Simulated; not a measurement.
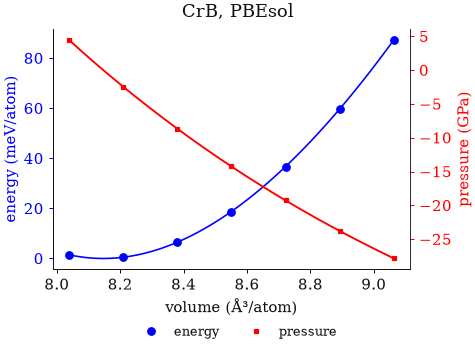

**Figure.** Energy and pressure against volume for CrB, space group Cmcm (No. 63).

A third-order Birch–Murnaghan fit gives V0 = 8.15 Å³/atom, B0 = 325 GPa and B′ = 4.1. The energy is 1.51 meV/atom at volume 8.0376 Å³/atom and 87.32 meV/atom at 9.0636 Å³/atom; the lowest computed point is at volume 8.2086 Å³/atom (0.48 meV/atom), and no other minimum shows. The pressure falls from 4.49 GPa at volume 8.0376 Å³/atom to −27.86 GPa at 9.0636 Å³/atom, and changes sign near 8.15 Å³/atom.

Computed with an electronic-structure code: all-electron LAPW DFT, collinear spins; energies at scaled volumes of the given cell, shape and fractions fixed, counted from the fit's minimum, third-order Birch-Murnaghan fit. Level: PBEsol, collinear spin.

- k mesh: 10×10×9
- occupations: Fermi–Dirac
- smearing width: 0.05 eV
- potentials: all electron LAPW, scalar relativistic
- program settings: basis error eV/atom 0.001

Cell as given: a = 4.200 Å, b = 4.200 Å, c = 2.932 Å, α = 90.00°, β = 90.00°, γ = 138.60°; 4 atoms.

Caveats: the program warns: seeded moment not kept; the atomic fractions, and in a volume scan the shape, are frozen while scaling, which makes layered, chain and framework solids too stiff.

The PBEsol equation of state behind this (4 atoms in its input) took 3.8 min (wall time) on 4 threads of Arm Neoverse V2. The host was shared, and the program was a development build.
